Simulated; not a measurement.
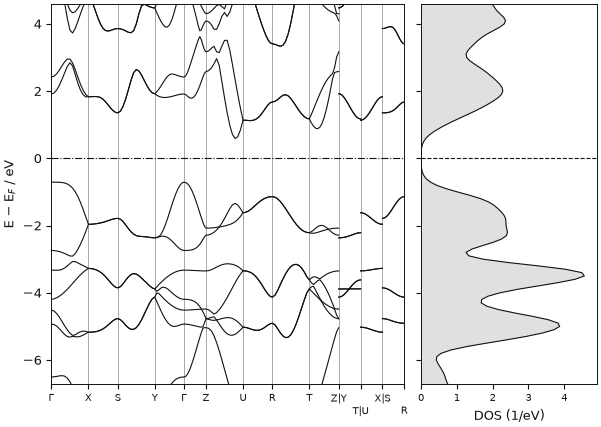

Band structure and density of states. Energies are counted from the Fermi level. The DOS curve is built from the levels of the k mesh with Gaussians 0.55 eV wide, which also blur the band edges; ripples of that width can come from the mesh.

Structure: SnO, space group Pmn2_1, 4 atoms in the cell; a = 3.36 Å, b = 5.67 Å, c = 4.22 Å, α = 90.00°, β = 90.00°, γ = 90.00°.

Computed with an electronic-structure code: PBEsol, built-in PAW, no spin polarisation, no spin-orbit coupling, 8×5×6 k mesh, 420 eV cutoff.

### Is there a gap? Give its size, its kind and where the band edges lie.

The bands leave a gap. The gap along this path is 1.30 eV and indirect, from the valence-band top at Γ to the conduction-band bottom between Z and U; the smallest direct gap is 1.93 eV, between Z and U.

### How many bands meet at the valence-band top?

The top valence level at Γ is a single band, not degenerate (spin aside).

### How much do the top valence band and the lowest conduction band disperse along the path?

The top valence band spans 1.7 eV and the lowest conduction band 2.4 eV.

The PAW data sets were made with another functional. LDA, GGA and most meta-GGA functionals understate gaps. The cell is at −3 GPa in this functional. The usual form of SnO is litharge (tetragonal). In reduced coordinates of the cell that was run, X is (−0.5, 0, 0), S is (−0.5, 0, −0.5), Y is (0, 0, −0.5), Z is (0, −0.5, 0), U is (−0.5, −0.5, 0), R is (−0.5, −0.5, −0.5) and T is (0, −0.5, −0.5).

Run time: a run of the PBEsol band structure behind this (4 atoms in its input) needed 26 s of wall time on one thread of Intel Xeon at 2.3 GHz, with a peak memory of 0.48 GiB. Command: `dft run input.yaml --threads 1 --pin off --max-ram 3584MiB --backend cpu --events-out ev --progress --plain --runs-dir out`. The host was shared with other jobs. The program was a development build.
